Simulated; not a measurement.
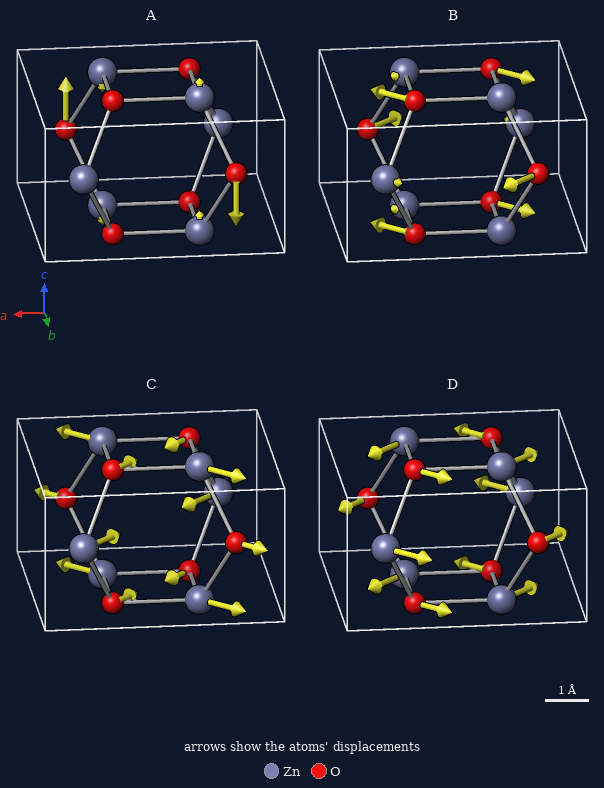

Four optical modes of a crystal of ZnO at the zone centre, in no order (one member of each degenerate set). The yellow arrows give the relative displacements of the atoms. Style: ball-and-stick. Shown: the cell of the calculation, from a free direction.

Level of theory: DFT PBE, scalar-relativistic, plane waves, PAW. Settings: plane-wave cutoff 420 eV; k-point mesh 6 × 6 × 8; occupations fixed; no spin polarisation.

Frequencies are those without the non-analytic (LO–TO) term.

**Order them from the lowest to the highest frequency (imaginary ones first).**

D (53 cm⁻¹), C (157 cm⁻¹), B (262 cm⁻¹), A (436 cm⁻¹). D, B₁g: Atoms of one kind move against one another, with no net shift of any sublattice; it mainly bends the O–Zn bonds; the kinetic energy is shared as Zn 86 %, O 14 %. C, A₁g: Atoms of one kind move against one another, with no net shift of any sublattice; it mainly bends the O–Zn bonds; the kinetic energy is shared as Zn 90 %, O 10 %. B, B₁g: Atoms of one kind move against one another, with no net shift of any sublattice; the kinetic energy is shared as O 86 %, Zn 14 %. A, E_g: All motion is along c; atoms of one kind move against one another, with no net shift of any sublattice; it stretches the shortest O–Zn bonds (1.97 Å); the kinetic energy is shared as O 85 %, Zn 15 %.

The PBE phonon run behind this took 34 min of wall time on one thread of Arm Neoverse V1, with a peak memory of 2.3 GiB. The command was `dft run input.yaml --threads 1 --pin off --max-ram 2560MiB --backend cpu --events-out ev --progress --plain --runs-dir out`. The host was shared with other jobs. The program was a development build.
